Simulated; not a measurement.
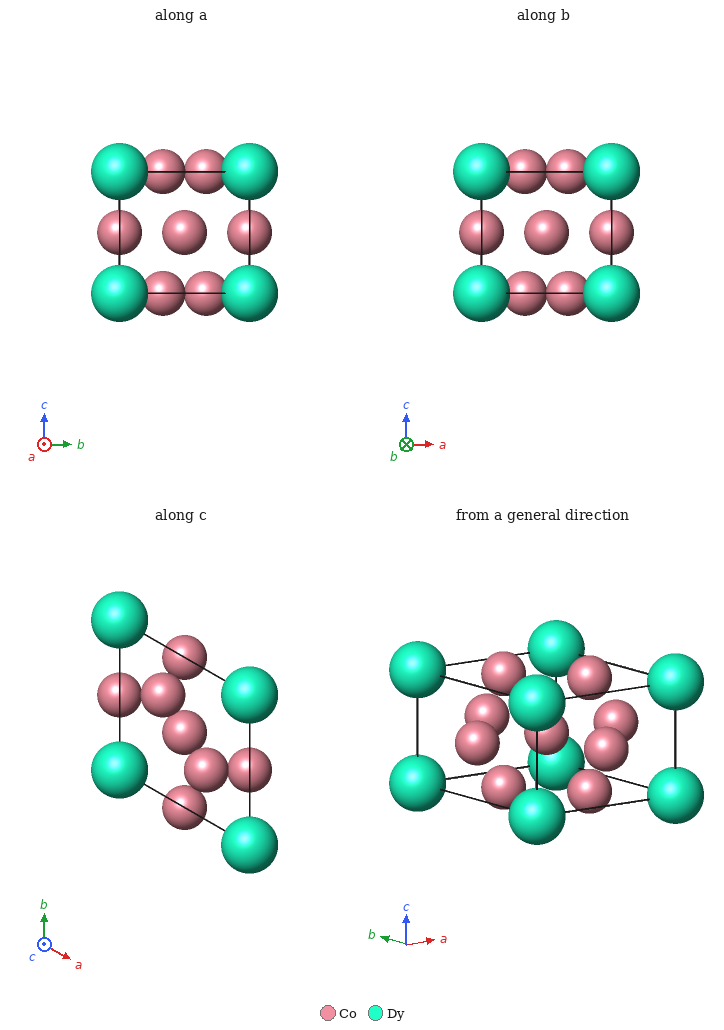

Crystal structure, spheres-only style, seen along the a axis, along the b axis, along the c axis and from a general direction. The frame is the conventional unit cell; atoms at its boundary are shown with their periodic copies.

The box has a = 4.870 Å, b = 4.870 Å, c = 3.952 Å, α = 90.00°, β = 90.00°, γ = 120.00°.

Q: What is the chemical formula?

A: DyCo₅. The cell holds 1 Dy, 5 Co, counting shared atoms by their share.

Q: Give the space group.

A: P6/mmm (No. 191), with Co on 3g, Dy on 1a and Co on 2c.

Q: What structure family is shown?

A: CaCu₅ type.

The structure is a structure as deposited in the Crystallography Open Database, scaled to 97.2 % of the listed volume; no relaxation was done. It was run through an electronic-structure code as a DFT input.

The run behind this (6 atoms in its input) took 8.1 min of wall time on one thread (processor not recorded). The program was a development build.
